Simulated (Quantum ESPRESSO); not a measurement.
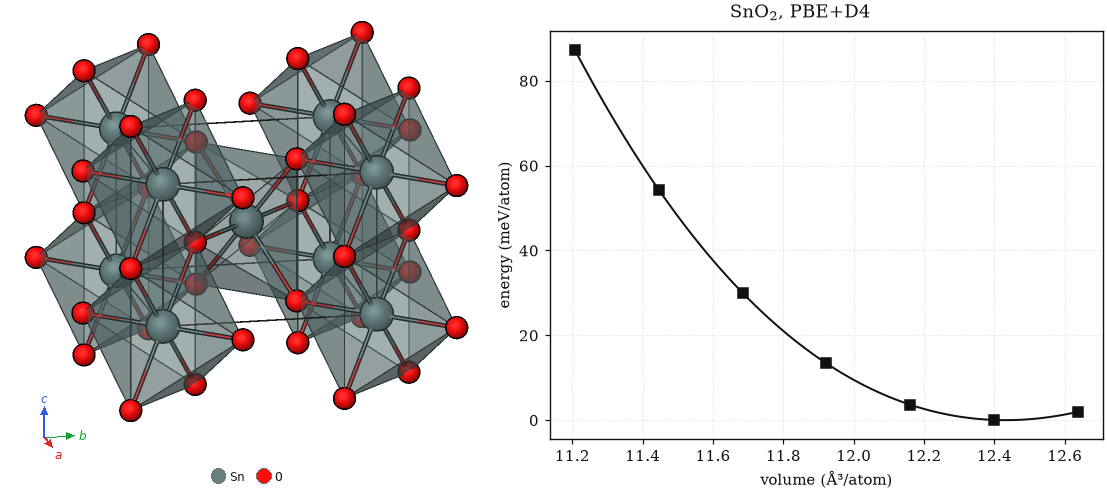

Plotted: energy against volume for SnO₂, space group P4_2/mnm (No. 136). The conventional cell is drawn beside the plot.

Cell as given: a = 4.738 Å, b = 4.738 Å, c = 3.187 Å, α = 90.00°, β = 90.00°, γ = 90.00°; 6 atoms.

Computed with Quantum ESPRESSO 7.5: plane-wave DFT, no spin polarisation; energies at scaled volumes of the given cell, shape and fractions fixed, counted from the fit's minimum, third-order Birch-Murnaghan fit. Level: PBE with D4.

| setting | value |
| --- | --- |
| k mesh | 5×5×7 |
| occupations | Fermi–Dirac |
| smearing width | 0.05 eV |
| potentials | PseudoDojo 0.4.1 SR PBE standard |
| wave cutoff | 1143 eV |
| density cutoff | 4572 eV |

> How stiff is the solid, and where is its volume at rest?

A third-order Birch–Murnaghan fit gives V0 = 12.43 Å³/atom, B0 = 190 GPa and B′ = 4.8.

Note: the atomic fractions, and in a volume scan the shape, are frozen while scaling, which makes layered, chain and framework solids too stiff.

The computed values:

```tsv
volume (Å³/atom)	energy (meV/atom)
11.21	87.30
11.45	54.37
11.68	30.03
11.92	13.39
12.16	3.65
12.40	0.05
12.64	1.96
```

The PBE+D4 equation of state behind this (6 atoms in its input) took 11 min (wall time) on one thread of Arm Neoverse V1. The host was shared with other jobs, which can slow a run.
